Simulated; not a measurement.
**Ta$_{12}$HN: geometry relaxation (part 1 of 3)**

The run: geometry relaxation of Ta$_{12}$HN (slab, 14 atoms in the cell). Method and program: DFT PBE+D3(BJ), scalar-relativistic, plane waves, PAW, no spin polarisation.

The structure derives from an entry of the Crystallography Open Database. The input holds or restrains some coordinates. It belongs to a series of runs on one base structure; here: NH put at a hollow Ta-Ta-Ta site.

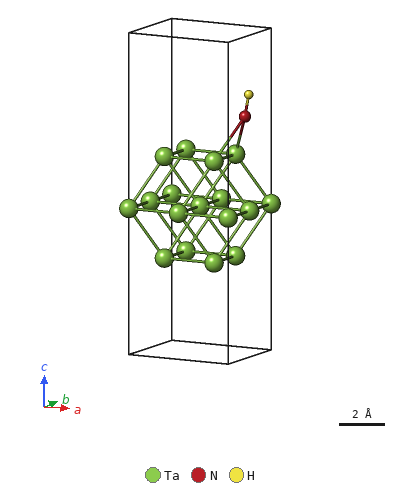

Figure 1. The structure as given in the input (ball-and-stick view of the cell of the calculation, with the vacuum cut short, seen slightly off an axis). An atom can appear more than once, as a periodic image. Near neighbours in the periodic cell (some may lie outside the picture): Ta has 6 Ta at 2.80 to 2.84 Å; Ta has 8 Ta at 2.80 to 2.84 Å; Ta has 1 N at 2.42 to 2.60 Å and 6 Ta at 2.80 to 2.84 Å; N has 1 H at 1.02 Å and 3 Ta at 2.42 to 2.60 Å; H has 1 N at 1.02 Å.

**Input**
```yaml
crystal:
  lattice:
    - [5.6896945747, 0.0, 0.0]
    - [-1.8965648582, 5.3642954889, 0.0]
    - [0.0, 0.0, 24.6456161668]
  atoms:
    - { symbol: Ta, position: [0.25, 0.25, 0.3448889223] }
    - { symbol: Ta, position: [0.25, 0.75, 0.3448889223] }
    - { symbol: Ta, position: [0.75, 0.25, 0.3448889223] }
    - { symbol: Ta, position: [0.75, 0.75, 0.3448889223] }
    - { symbol: Ta, position: [0.5, 0.5, 0.4373086221] }
    - { symbol: Ta, position: [0.5, 0.0, 0.4373086221] }
    - { symbol: Ta, position: [0.0, 0.5, 0.4373086221] }
    - { symbol: Ta, position: [0.0, 0.0, 0.4373086221] }
    - { symbol: Ta, position: [0.75, 0.75, 0.5295310033] }
    - { symbol: Ta, position: [0.75, 0.25, 0.5295310033] }
    - { symbol: Ta, position: [0.25, 0.75, 0.5295310033] }
    - { symbol: Ta, position: [0.25, 0.25, 0.5295310033] }
    - { symbol: "N", position: [0.9166666667, 0.5833333333, 0.6050008145] }
    - { symbol: H, position: [0.9529621965, 0.5873931641, 0.6455759819] }
basis:
  ecutwfc: 420
kpoints:
  mp_grid: { grid: [6, 6, 1] }
hamiltonian:
  xc: pbe
  dispersion: d3bj
scf:
  occupations: { method: gaussian, width: 0.1 }
output:
  forces: true
  eigenvalues: true
  write_density: true
  write_potential: true
  elf: true
  volumetric_format: npy
relax:
  adjacent_minimum: "off"
  f_tol: 0.03
  max_steps: 70
  constraints: [{ sites: [0, 1, 2, 3] }]
efield:
  axis: 3
  dipole_correction: true
  ramp_width: 0.04
```

Launch command:
```bash
dft run input.yaml --threads 4 --pin off --max-ram 10240MiB --backend cpu --events-out ev --progress --plain --runs-dir out
```

**Output**
```
Engine: dft, x86_64-unknown-linux-gnu
Pseudopotentials: kind: paw
Pseudopotential: Ta, paw, valence charge 13, recommended cutoff 420 eV (normal), Ta.paw
Pseudopotential: N, paw, valence charge 5, recommended cutoff 420 eV (normal), N.paw
Pseudopotential: H, paw, valence charge 1, recommended cutoff 420 eV (normal), H.paw
Functional definition: PBE
  parameter kappa = 0.804
  parameter beta = 0.06672455060314922
  exchange = pbe_x(kappa = kappa, mu = beta*pi^2/3)
  correlation = pbe_c(beta = beta)
Crystal: 14 atoms, lattice volume = 752.214 Å³
Basis set: ecut = 420 eV, 14687 PW (Γ), exchange–correlation on 80×80×360 points (8 copies of the dense FFT grid, shifted against one another)
Bands: 98, of which v1, the nominal top of the filled ones, is band 81 counted from 1 (80 counted from 0)
Symmetry: 1 space group operations
Space group: P1 (ITA 1), of the structure as read, at distance tolerance 9.1e-5 Å
k-points: 20 of 36 (time reversal used)
Non-local potential: Ta, projectors of the file, l = 0: 3, l = 1: 2, l = 2: 2, l = 3: 1
Non-local potential: N, projectors of the file, l = 0: 2, l = 1: 2, l = 2: 1
Non-local potential: H, projectors of the file, l = 0: 2, l = 1: 1
PAW form: soft (Blöchl's): semilocal exchange-correlation on the pseudo side does not see the compensation charge
PAW one-centre angular grid: Ta, 590 points (default); XC on 64 Gauss nodes
PAW one-centre angular grid: N, 110 points (default); XC on 64 Gauss nodes
PAW one-centre angular grid: H, 110 points (default); XC on 64 Gauss nodes
Initial density: superposition of atomic densities (neutral atoms: chi_scale 0, normalization atom), corrected by the library's trained network
Initial wavefunctions: pseudopotential atomic-orbital guess
Functional: x = pbe(κ = 0.804, μ = 0.2195149727645171), c = pbe(β = 0.06672455060314922)
SCF iter   1: F=—  HF=-119583.943946 eV  |F-HF|=—  |Δ(HF+E_count)|=         —  Δρ=4.55e-3  dr2=1.08e0  ethr=1.77e-3  p=0.065 e·Å  D=1.56e-2 V/Å  ΔV_dip=-0.39 eV  dr2_dipole=1.09e-1  V_vac-E_F(+/−)=4.46/4.85 eV  ⟨swp⟩=9.3  Hψ=9747  notcnv=0
efield: sawtooth ramp at fractional position 0.9752 (placed from the atoms, in the widest stretch of the axis that holds none; the zero of the levels goes with the place), width 0.0400; the density the first Hamiltonian is built on has a dipole p = 0.065 e·Å; the dipole correction subtracts the counter field D = 1.56e-2 V/Å, which shifts the + side's vacuum level by -0.39 eV against the − side's; the planar-averaged density in the ramp window peaks in size at 1.3e-5 e/Å³
preconditioner: auto → LDOS  [metal: Δε(μ)=0.018 eV  Ē_g=4.177 eV  σ=0.100 eV  W_gap=0.10  n_scr=108 (ndim 8)  ℏωp=11.0 eV  f_vac=0.616  D(μ)=13.33/eV (n_scr^D=76)  β→1.0]
SCF iter   2: F=—  HF=-119583.881272 eV  |F-HF|=—  |Δ(HF+E_count)|=   6.27e-2  Δρ=2.10e-3  dr2=2.01e-1  ethr=6.64e-4  p=0.076 e·Å  D=1.83e-2 V/Å  ΔV_dip=-0.45 eV  dr2_dipole=3.41e-2  V_vac-E_F(+/−)=4.33/4.78 eV  ⟨swp⟩=2.4  Hψ=2578  notcnv=0  defer=123
SCF iter   3: F=—  HF=-119583.878323 eV  |F-HF|=—  |Δ(HF+E_count)|=   2.95e-3  Δρ=4.59e-4  dr2=3.84e-3  ethr=1.24e-4  p=0.073 e·Å  D=1.76e-2 V/Å  ΔV_dip=-0.43 eV  dr2_dipole=2.04e-5  V_vac-E_F(+/−)=4.37/4.80 eV  ⟨swp⟩=1.9  Hψ=2113  notcnv=0  defer=123
SCF iter   4: F=—  HF=-119583.878911 eV  |F-HF|=—  |Δ(HF+E_count)|=   5.88e-4  Δρ=1.81e-4  dr2=4.56e-4  ethr=2.37e-6  p=0.074 e·Å  D=1.77e-2 V/Å  ΔV_dip=-0.44 eV  dr2_dipole=1.24e-6  V_vac-E_F(+/−)=4.36/4.80 eV  ⟨swp⟩=3.0  Hψ=3211  notcnv=0  defer=98
SCF iter   5: F=—  HF=-119583.878965 eV  |F-HF|=—  |Δ(HF+E_count)|=   5.35e-5  Δρ=5.38e-5  dr2=4.19e-5  ethr=2.81e-7  p=0.075 e·Å  D=1.79e-2 V/Å  ΔV_dip=-0.44 eV  dr2_dipole=5.55e-8  V_vac-E_F(+/−)=4.36/4.80 eV  ⟨swp⟩=2.1  Hψ=3136  notcnv=0  defer=98
SCF iter   6: F=-119583.878982 eV  HF=-119583.878982 eV  |F-HF|=4.20e-7  |Δ(HF+E_count)|=   1.76e-5  Δρ=2.02e-5  dr2=6.26e-6  ethr=1.39e-8  p=0.075 e·Å  D=1.81e-2 V/Å  ΔV_dip=-0.45 eV  dr2_dipole=1.38e-7  V_vac-E_F(+/−)=4.35/4.80 eV  ⟨swp⟩=25.5  Hψ=23066  notcnv=0
SCF 1 converged in 6 iterations: F = -119583.878982 eV  dr2 = 6.26e-6
  greatest PAW one-centre occupation: 1.000 electrons in one spin orbital (limit 2), on the Ta atom at site 3 (counted from 0), in its partial waves of l = 0
relax step   1: F+E_penalty+E_count = -119583.87898197 eV  Δ(F+E_penalty+E_count) = +0.000e0 eV  max|allowed force component| = 5.171e0 eV/Å  Δτ_max = 0.0000 Å  (6 SCF iters, dr2 threshold 2.25e-5 eV, accepted)
Initial density: handed on by an earlier stage of this run
Initial wavefunctions: those handed on with the density
iter 1 solved again at ethr=7.98e-4 eV; its pass at ethr=3.10e-3 eV (dr2=1.29e0 eV) is discarded
SCF iter   1: F=—  HF=-119585.449050 eV  |F-HF|=—  |Δ(HF+E_count)|=         —  Δρ=9.11e-3  dr2=1.36e0  ethr=7.98e-4  p=0.075 e·Å  D=1.81e-2 V/Å  ΔV_dip=-0.45 eV  dr2_dipole=4.56e-2  V_vac-E_F(+/−)=4.34/4.79 eV  ⟨swp⟩=1.9  Hψ=6814  notcnv=0  defer=133
efield: sawtooth ramp at fractional position 0.9752 (handed on by an earlier solve), width 0.0400; the density the first Hamiltonian is built on has a dipole p = 0.075 e·Å; the dipole correction subtracts the counter field D = 1.81e-2 V/Å, which shifts the + side's vacuum level by -0.45 eV against the − side's; the planar-averaged density in the ramp window peaks in size at 3.4e-6 e/Å³
preconditioner: auto → LDOS  [metal: Δε(μ)=0.011 eV  Ē_g=4.245 eV  σ=0.100 eV  W_gap=0.06  n_scr=108 (ndim 8)  ℏωp=11.0 eV  f_vac=0.617  D(μ)=15.96/eV (n_scr^D=94)  β→1.0]
SCF iter   2: F=—  HF=-119585.303235 eV  |F-HF|=—  |Δ(HF+E_count)|=   1.46e-1  Δρ=4.30e-3  dr2=2.43e-1  ethr=7.98e-4  p=0.150 e·Å  D=3.60e-2 V/Å  ΔV_dip=-0.89 eV  dr2_dipole=3.45e-3  V_vac-E_F(+/−)=3.91/4.79 eV  ⟨swp⟩=3.0  Hψ=3598  notcnv=0  defer=133
SCF iter   3: F=—  HF=-119585.265101 eV  |F-HF|=—  |Δ(HF+E_count)|=   3.81e-2  Δρ=1.22e-3  dr2=2.17e-2  ethr=1.50e-4  p=0.126 e·Å  D=3.04e-2 V/Å  ΔV_dip=-0.75 eV  dr2_dipole=1.28e-3  V_vac-E_F(+/−)=4.04/4.79 eV  ⟨swp⟩=2.0  Hψ=3395  notcnv=0  defer=133
SCF iter   4: F=—  HF=-119585.262566 eV  |F-HF|=—  |Δ(HF+E_count)|=   2.54e-3  Δρ=2.51e-4  dr2=1.57e-3  ethr=1.34e-5  p=0.129 e·Å  D=3.10e-2 V/Å  ΔV_dip=-0.76 eV  dr2_dipole=8.27e-5  V_vac-E_F(+/−)=4.02/4.78 eV  ⟨swp⟩=2.1  Hψ=2956  notcnv=0  defer=135
SCF iter   5: F=—  HF=-119585.262770 eV  |F-HF|=—  |Δ(HF+E_count)|=   2.04e-4  Δρ=9.16e-5  dr2=1.63e-4  ethr=9.71e-7  p=0.131 e·Å  D=3.15e-2 V/Å  ΔV_dip=-0.78 eV  dr2_dipole=3.51e-7  V_vac-E_F(+/−)=4.01/4.78 eV  ⟨swp⟩=2.4  Hψ=3039  notcnv=0  defer=135
SCF iter   6: F=-119585.262792 eV  HF=-119585.262789 eV  |F-HF|=2.96e-6  |Δ(HF+E_count)|=   1.97e-5  Δρ=2.72e-5  dr2=1.06e-5  ethr=6.17e-8  p=0.132 e·Å  D=3.17e-2 V/Å  ΔV_dip=-0.78 eV  dr2_dipole=1.25e-6  V_vac-E_F(+/−)=4.00/4.78 eV  ⟨swp⟩=27.4  Hψ=22706  notcnv=0
SCF 2 converged in 6 iterations: F = -119585.262792 eV  dr2 = 1.06e-5
[... from here on the iterations of each SCF are left out, up to the last one ...]
relax step   2: F+E_penalty+E_count = -119585.26279217 eV  Δ(F+E_penalty+E_count) = -1.384e0 eV  max|allowed force component| = 2.222e0 eV/Å  Δτ_max = 0.1946 Å  (6 SCF iters, dr2 threshold 1.00e-4 eV, accepted)
efield: sawtooth ramp at fractional position 0.9752 (handed on by an earlier solve), width 0.0400; the density the first Hamiltonian is built on has a dipole p = 0.132 e·Å; the dipole correction subtracts the counter field D = 3.17e-2 V/Å, which shifts the + side's vacuum level by -0.78 eV against the − side's; the planar-averaged density in the ramp window peaks in size at 6.2e-6 e/Å³
preconditioner: auto → LDOS  [metal: Δε(μ)=0.031 eV  Ē_g=4.345 eV  σ=0.100 eV  W_gap=0.17  n_scr=108 (ndim 8)  ℏωp=11.0 eV  f_vac=0.619  D(μ)=16.12/eV (n_scr^D=94)  β→1.0]
SCF 3 converged in 6 iterations: F = -119585.784957 eV  dr2 = 8.06e-6
relax step   3: F+E_penalty+E_count = -119585.78495660 eV  Δ(F+E_penalty+E_count) = -5.222e-1 eV  max|allowed force component| = 1.270e0 eV/Å  Δτ_max = 0.1948 Å  (6 SCF iters, dr2 threshold 1.00e-4 eV, accepted)
efield: sawtooth ramp at fractional position 0.9752 (handed on by an earlier solve), width 0.0400; the density the first Hamiltonian is built on has a dipole p = 0.171 e·Å; the dipole correction subtracts the counter field D = 4.12e-2 V/Å, which shifts the + side's vacuum level by -1.01 eV against the − side's; the planar-averaged density in the ramp window peaks in size at 2.4e-6 e/Å³
preconditioner: auto → LDOS  [metal: Δε(μ)=0.004 eV  Ē_g=4.405 eV  σ=0.100 eV  W_gap=0.02  n_scr=108 (ndim 8)  ℏωp=11.0 eV  f_vac=0.624  D(μ)=14.43/eV (n_scr^D=80)  β→1.0]
SCF 4 converged in 5 iterations: F = -119585.949643 eV  dr2 = 5.86e-5
relax step   4: F+E_penalty+E_count = -119585.94964327 eV  Δ(F+E_penalty+E_count) = -1.647e-1 eV  max|allowed force component| = 4.956e-1 eV/Å  Δτ_max = 0.1949 Å  (5 SCF iters, dr2 threshold 1.00e-4 eV, accepted)
efield: sawtooth ramp at fractional position 0.9752 (handed on by an earlier solve), width 0.0400; the density the first Hamiltonian is built on has a dipole p = 0.170 e·Å; the dipole correction subtracts the counter field D = 4.10e-2 V/Å, which shifts the + side's vacuum level by -1.01 eV against the − side's; the planar-averaged density in the ramp window peaks in size at 1.3e-6 e/Å³
preconditioner: auto → LDOS  [metal: Δε(μ)=0.031 eV  Ē_g=4.434 eV  σ=0.100 eV  W_gap=0.17  n_scr=108 (ndim 8)  ℏωp=11.0 eV  f_vac=0.624  D(μ)=14.23/eV (n_scr^D=76)  β→1.0]
SCF 5 converged in 5 iterations: F = -119586.015809 eV  dr2 = 2.54e-5
relax step   5: F+E_penalty+E_count = -119586.01580882 eV  Δ(F+E_penalty+E_count) = -6.617e-2 eV  max|allowed force component| = 2.982e-1 eV/Å  Δτ_max = 0.2000 Å  (5 SCF iters, dr2 threshold 3.74e-5 eV, accepted)
efield: sawtooth ramp at fractional position 0.9752 (handed on by an earlier solve), width 0.0400; the density the first Hamiltonian is built on has a dipole p = 0.162 e·Å; the dipole correction subtracts the counter field D = 3.89e-2 V/Å, which shifts the + side's vacuum level by -0.96 eV against the − side's; the planar-averaged density in the ramp window peaks in size at 1.5e-6 e/Å³
preconditioner: auto → LDOS  [metal: Δε(μ)=0.006 eV  Ē_g=4.435 eV  σ=0.100 eV  W_gap=0.03  n_scr=108 (ndim 8)  ℏωp=11.0 eV  f_vac=0.624  D(μ)=14.17/eV (n_scr^D=76)  β→1.0]
SCF 6 converged in 5 iterations: F = -119586.039263 eV  dr2 = 9.09e-6
relax step   6: F+E_penalty+E_count = -119586.03926325 eV  Δ(F+E_penalty+E_count) = -2.345e-2 eV  max|allowed force component| = 1.936e-1 eV/Å  Δτ_max = 0.1126 Å  (5 SCF iters, dr2 threshold 1.35e-5 eV, accepted)
efield: sawtooth ramp at fractional position 0.9752 (handed on by an earlier solve), width 0.0400; the density the first Hamiltonian is built on has a dipole p = 0.155 e·Å; the dipole correction subtracts the counter field D = 3.72e-2 V/Å, which shifts the + side's vacuum level by -0.92 eV against the − side's; the planar-averaged density in the ramp window peaks in size at 1.1e-6 e/Å³
preconditioner: auto → LDOS  [metal: Δε(μ)=0.020 eV  Ē_g=4.425 eV  σ=0.100 eV  W_gap=0.11  n_scr=108 (ndim 8)  ℏωp=11.0 eV  f_vac=0.622  D(μ)=14.48/eV (n_scr^D=80)  β→1.0]
SCF 7 converged in 5 iterations: F = -119586.049437 eV  dr2 = 7.07e-6
relax step   7: F+E_penalty+E_count = -119586.04943698 eV  Δ(F+E_penalty+E_count) = -1.017e-2 eV  max|allowed force component| = 2.852e-1 eV/Å  Δτ_max = 0.1446 Å  (5 SCF iters, dr2 threshold 1.36e-5 eV, accepted)
efield: sawtooth ramp at fractional position 0.9752 (handed on by an earlier solve), width 0.0400; the density the first Hamiltonian is built on has a dipole p = 0.152 e·Å; the dipole correction subtracts the counter field D = 3.67e-2 V/Å, which shifts the + side's vacuum level by -0.90 eV against the − side's; the planar-averaged density in the ramp window peaks in size at 1.7e-6 e/Å³
preconditioner: auto → LDOS  [metal: Δε(μ)=0.032 eV  Ē_g=4.440 eV  σ=0.100 eV  W_gap=0.18  n_scr=108 (ndim 8)  ℏωp=11.0 eV  f_vac=0.623  D(μ)=14.35/eV (n_scr^D=76)  β→1.0]
SCF 8 converged in 5 iterations: F = -119586.059513 eV  dr2 = 5.97e-6
relax step   8: F+E_penalty+E_count = -119586.05951281 eV  Δ(F+E_penalty+E_count) = -1.008e-2 eV  max|allowed force component| = 1.159e-1 eV/Å  Δτ_max = 0.1313 Å  (5 SCF iters, dr2 threshold 3.43e-5 eV, accepted)
efield: sawtooth ramp at fractional position 0.9752 (handed on by an earlier solve), width 0.0400; the density the first Hamiltonian is built on has a dipole p = 0.149 e·Å; the dipole correction subtracts the counter field D = 3.59e-2 V/Å, which shifts the + side's vacuum level by -0.88 eV against the − side's; the planar-averaged density in the ramp window peaks in size at 1.8e-6 e/Å³
preconditioner: auto → LDOS  [metal: Δε(μ)=0.036 eV  Ē_g=4.436 eV  σ=0.100 eV  W_gap=0.20  n_scr=108 (ndim 8)  ℏωp=11.0 eV  f_vac=0.623  D(μ)=14.35/eV (n_scr^D=76)  β→1.0]
SCF 9 converged in 5 iterations: F = -119586.060858 eV  dr2 = 7.93e-7
relax step   9: F+E_penalty+E_count = -119586.06085798 eV  Δ(F+E_penalty+E_count) = -1.345e-3 eV  max|allowed force component| = 1.978e-2 eV/Å  Δτ_max = 0.0528 Å  (5 SCF iters, dr2 threshold 2.22e-6 eV, accepted)
efield: sawtooth ramp at fractional position 0.9752 (handed on by an earlier solve), width 0.0400; the density the first Hamiltonian is built on has a dipole p = 0.149 e·Å; the dipole correction subtracts the counter field D = 3.59e-2 V/Å, which shifts the + side's vacuum level by -0.88 eV against the − side's; the planar-averaged density in the ramp window peaks in size at 1.8e-6 e/Å³
preconditioner: auto → LDOS  [metal: Δε(μ)=0.036 eV  Ē_g=4.436 eV  σ=0.100 eV  W_gap=0.20  n_scr=108 (ndim 8)  ℏωp=11.0 eV  f_vac=0.622  D(μ)=14.32/eV (n_scr^D=76)  β→1.0]
SCF 10 converged in 3 iterations: F = -119586.060858 eV  dr2 = 7.10e-8
relax step  10: F+E_penalty+E_count = -119586.06085816 eV  Δ(F+E_penalty+E_count) = -1.726e-7 eV  max|allowed force component| = 1.975e-2 eV/Å  Δτ_max = 0.0000 Å  (3 SCF iters, accepted)
efield: sawtooth ramp at fractional position 0.9752 (handed on by an earlier solve), width 0.0400; the density the first Hamiltonian is built on has a dipole p = 0.149 e·Å; the dipole correction subtracts the counter field D = 3.59e-2 V/Å, which shifts the + side's vacuum level by -0.88 eV against the − side's; the planar-averaged density in the ramp window peaks in size at 1.8e-6 e/Å³
preconditioner: auto → LDOS  [metal: Δε(μ)=0.040 eV  Ē_g=4.437 eV  σ=0.100 eV  W_gap=0.22  n_scr=108 (ndim 8)  ℏωp=11.0 eV  f_vac=0.622  D(μ)=14.40/eV (n_scr^D=80)  β→1.0]
SCF 11 converged in 7 iterations: F = -119586.061177 eV  dr2 = 1.93e-8
relax step  11: F+E_penalty+E_count = -119586.06117651 eV  Δ(F+E_penalty+E_count) = -3.184e-4 eV  max|allowed force component| = 3.545e-2 eV/Å  Δτ_max = 0.0725 Å  (7 SCF iters, accepted)
efield: sawtooth ramp at fractional position 0.9752 (handed on by an earlier solve), width 0.0400; the density the first Hamiltonian is built on has a dipole p = 0.149 e·Å; the dipole correction subtracts the counter field D = 3.58e-2 V/Å, which shifts the + side's vacuum level by -0.88 eV against the − side's; the planar-averaged density in the ramp window peaks in size at 1.8e-6 e/Å³
preconditioner: auto → LDOS  [metal: Δε(μ)=0.040 eV  Ē_g=4.437 eV  σ=0.100 eV  W_gap=0.22  n_scr=108 (ndim 8)  ℏωp=11.0 eV  f_vac=0.622  D(μ)=14.30/eV (n_scr^D=76)  β→1.0]
SCF 12 converged in 5 iterations: F = -119586.061151 eV  dr2 = 1.05e-7
relax step  12: F+E_penalty+E_count = -119586.06115133 eV  Δ(F+E_penalty+E_count) = +2.518e-5 eV  max|allowed force component| = 2.155e-2 eV/Å  Δτ_max = 0.0168 Å  (5 SCF iters, dr2 threshold 1.25e-6 eV, accepted)
iter 1 solved again at ethr=6.52e-11 eV; its pass at ethr=3.10e-3 eV (dr2=1.06e-7 eV) is discarded
SCF iter   1: F=—  HF=-119586.061143 eV  |F-HF|=—  |Δ(HF+E_count)|=         —  Δρ=2.78e-6  dr2=1.06e-7  ethr=6.52e-11  p=0.149 e·Å  D=3.58e-2 V/Å  ΔV_dip=-0.88 eV  dr2_dipole=6.61e-10  V_vac-E_F(+/−)=3.90/4.78 eV  ⟨swp⟩=1.0  Hψ=4680  notcnv=0
efield: sawtooth ramp at fractional position 0.9752 (handed on by an earlier solve), width 0.0400; the density the first Hamiltonian is built on has a dipole p = 0.149 e·Å; the dipole correction subtracts the counter field D = 3.58e-2 V/Å, which shifts the + side's vacuum level by -0.88 eV against the − side's; the planar-averaged density in the ramp window peaks in size at 1.8e-6 e/Å³
preconditioner: auto → LDOS  [metal: Δε(μ)=0.040 eV  Ē_g=4.437 eV  σ=0.100 eV  W_gap=0.22  n_scr=108 (ndim 8)  ℏωp=11.0 eV  f_vac=0.622  D(μ)=14.31/eV (n_scr^D=76)  β→1.0]
SCF iter   2: F=-119586.061151 eV  HF=-119586.061151 eV  |F-HF|=6.97e-9  |Δ(HF+E_count)|=   7.91e-6  Δρ=1.96e-6  dr2=7.14e-8  ethr=6.17e-11  p=0.149 e·Å  D=3.58e-2 V/Å  ΔV_dip=-0.88 eV  dr2_dipole=2.09e-9  V_vac-E_F(+/−)=3.90/4.78 eV  ⟨swp⟩=10.3  Hψ=15615  notcnv=0
SCF 13 converged in 2 iterations: F = -119586.061151 eV  dr2 = 7.14e-8
relax step  13: F+E_penalty+E_count = -119586.06115134 eV  Δ(F+E_penalty+E_count) = -7.625e-9 eV  max|allowed force component| = 2.153e-2 eV/Å  Δτ_max = 0.0000 Å  (2 SCF iters, accepted)
```

Run time: the PBE+D3(BJ) relaxation behind this (14 atoms in its input) took 5.4 min of wall time on 4 threads of Intel Xeon 6975P-C (Granite Rapids), with a peak memory of 2.4 GiB. The host was shared with other jobs. The program was a development build.
